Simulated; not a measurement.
The cell of Nb2O5 in space group C2/m. Source of the atomic positions: coordinates from a relaxation with DFT, r2SCAN, plane waves, PAW.

```
Nb O
1.0
    12.89460    0.00000    0.00000
     0.00000    3.82385    0.00000
    -0.04884    0.00000    3.98232
Nb O
4 10
Direct
  0.35365 0.50000 0.93349
  0.14635 0.00000 0.06651
  0.85365 0.00000 0.93349
  0.64635 0.50000 0.06651
  0.35122 0.50000 0.48794
  0.14878 0.00000 0.51206
  0.00000 0.00000 0.00000
  0.18479 0.50000 0.00399
  0.31521 0.00000 0.99601
  0.85122 0.00000 0.48794
  0.64878 0.50000 0.51206
  0.50000 0.50000 0.00000
  0.68479 0.00000 0.00399
  0.81521 0.50000 0.99601
```

Bond valence s = exp((R0 − d)/b), R0 fitted to published crystal structures with b = 0.37 Å; R0 in Å: Nb5+–O 1.908.

Question: Calculate the bond-valence sums (anions within 5 Å).

Answer:
```
site              x, y, z  formal valence  bond-valence sum  difference
 Nb1  0.354, 0.500, 0.933              +5              5.00        0.00
  O1  0.351, 0.500, 0.488              −2              1.91       -0.09
  O2  0.000, 0.000, 0.000              −2              2.04        0.04
  O3  0.185, 0.500, 0.004              −2              2.06        0.06
```

The global instability index (root mean square of the differences over all atoms) is 0.06 v.u.: little strain.

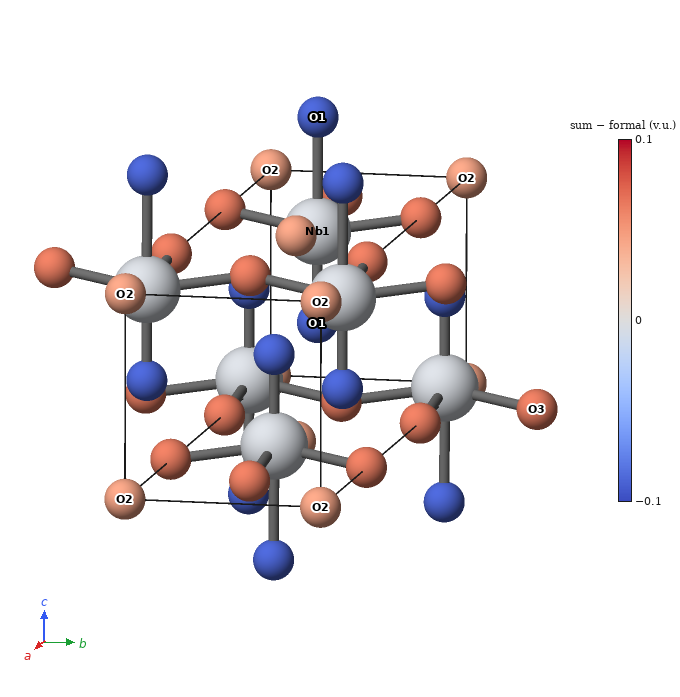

Atoms coloured by sum less the size of the formal valence, view slightly off an axis.

Cost: the r2SCAN relaxation behind this (7 atoms in its input) took 56 s of wall time on 2 threads of AMD EPYC 7R13 (Zen 3), with a peak memory of 1 GiB. Command: `dft run input.yaml --threads 2 --pin off --max-ram 29491MiB --backend cpu --events-out ev --progress --plain --runs-dir out`. The host was shared with other jobs. The program was a development build.
